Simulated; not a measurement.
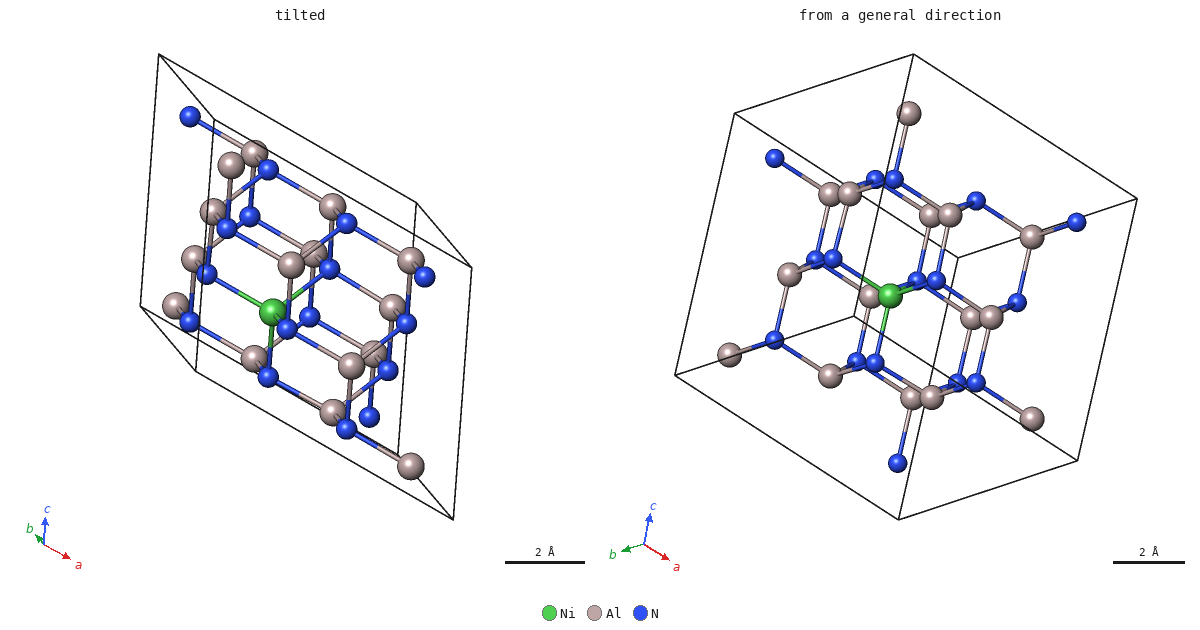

View slightly off an axis and from a general direction, drawn as a ball-and-stick model. The supercell is drawn as a box. The host is AlN, in a cell of 32 sites, and the cell is neutral.

### What defect is present?

Nickel on an aluminium site (a substitutional impurity). It is bonded to four N in a tetrahedral arrangement at about 2.0 Å.

Level of theory and settings: DFT PBE, scalar-relativistic, plane waves, PAW, plane waves up to 420 eV, k-points on a 2×2×2 grid, Gaussian smearing of 0.01 eV, collinear spins.

### Does the calculation give a net moment?

Yes, 3.0 μB in the cell.

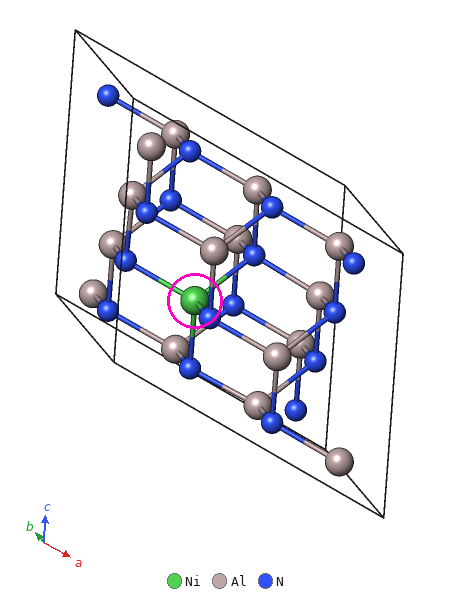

The same cell with a ring at the defect's site.

The atoms were relaxed in the host's cell with the program, DFT PBE, scalar-relativistic, plane waves, PAW.

Run time: the PBE relaxation behind this (32 atoms in its input) took 35 s of wall time on 4 threads of Arm Neoverse V1, with a peak memory of 1.1 GiB. The machine was shared with other jobs. The program was a development build.
